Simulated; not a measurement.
System: rocksalt CsBr, space group Fm-3m, 2 atoms in the primitive cell. The cell is scaled uniformly. Method: PBEsol, all-electron LAPW, no spin polarisation, no spin-orbit coupling, 6×6×6 k mesh.

At a = 7.322 Å the lowest conduction level lies 4.22 eV (Γ) above the valence top at Γ.

**How does this level move from a = 7.174 Å to a = 7.466 Å?**

Γ falls by 0.27 eV. A straight line against ln V has a slope of −2.2 eV at Γ.

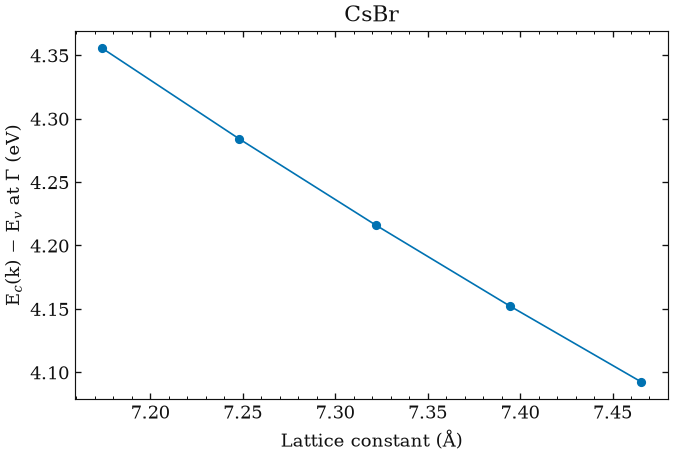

Lowest conduction level at Γ, counted from the valence-band top at Γ.

| cell | Γ (eV) | pressure (GPa) |
| --- | --- | --- |
| a = 7.174 Å | 4.36 | 0.1 |
| a = 7.248 Å | 4.28 | −0.3 |
| a = 7.322 Å | 4.22 | −0.6 |
| a = 7.395 Å | 4.15 | −0.8 |
| a = 7.466 Å | 4.09 | −1.0 |

Spin-orbit coupling is left out, which matters for Cs and Br. LDA, GGA and most meta-GGA functionals understate gaps. The usual form of CsBr is CsCl-type.

Run times: 5 timed runs behind this (inputs of 2 atoms) took 3.7 to 7.7 s of wall time each (median 3.9 s), on one thread (processor not recorded). The program was a development build.
